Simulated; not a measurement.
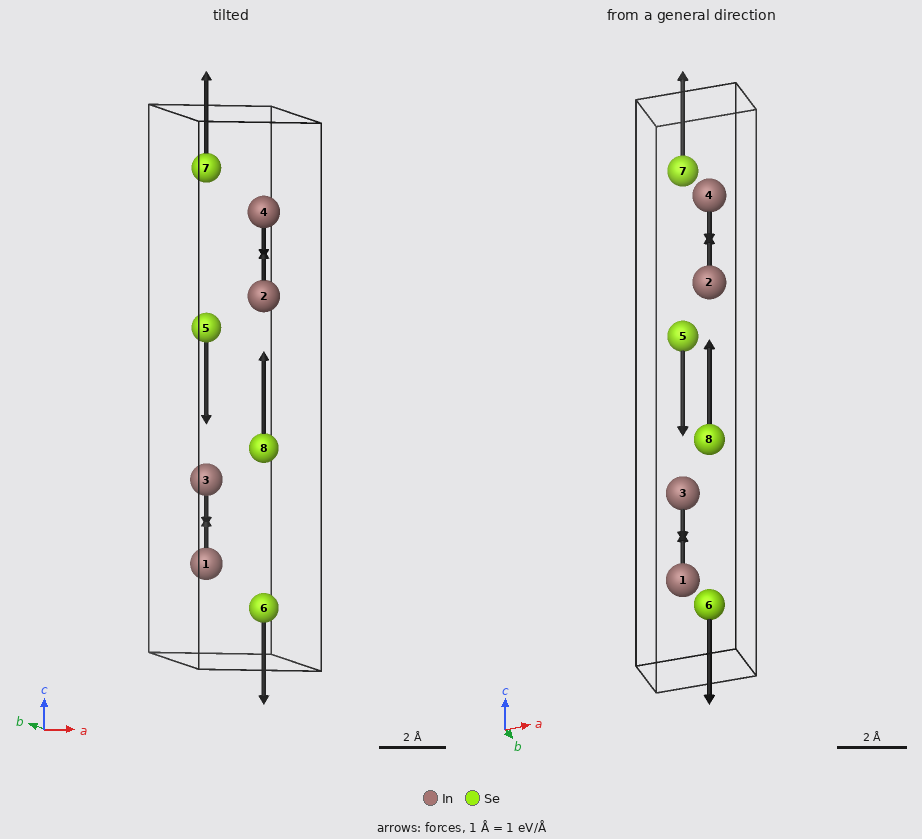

We look at a spheres-only model of the crystal slightly off an axis and from a general direction. The simulation cell is drawn as a box. The arrows are the computed forces on the atoms.

System: InSe. Method: DFT PBE, scalar-relativistic, plane waves, PAW; E_cut = 420 eV, a 12×12×2 mesh of k-points, Gaussian smearing of 0.05 eV, no spin polarisation.

Question: Would an optimiser stop at this geometry?

Answer: No. The atoms still feel forces of up to about 2.6 eV/Å, far above a usual threshold of 0.01 to 0.03 eV/Å.

Question: Find the atom with the largest force.

Answer: All Se atoms, about 2.6 eV/Å.

Question: What is the mean force per element?

Answer: Mean magnitudes: about In 0.98 eV/Å, Se 2.6 eV/Å.

The cell started as a structure as deposited in the Crystallography Open Database. The cell was then strained or its atoms displaced on purpose. It was run through an electronic-structure code as a DFT input.

Timing: the PBE single point behind this (8 atoms in its input) took 12 s on 2 threads of Arm Neoverse V2, with a peak memory of 0.74 GiB. The host was shared with other jobs. The program was a development build.
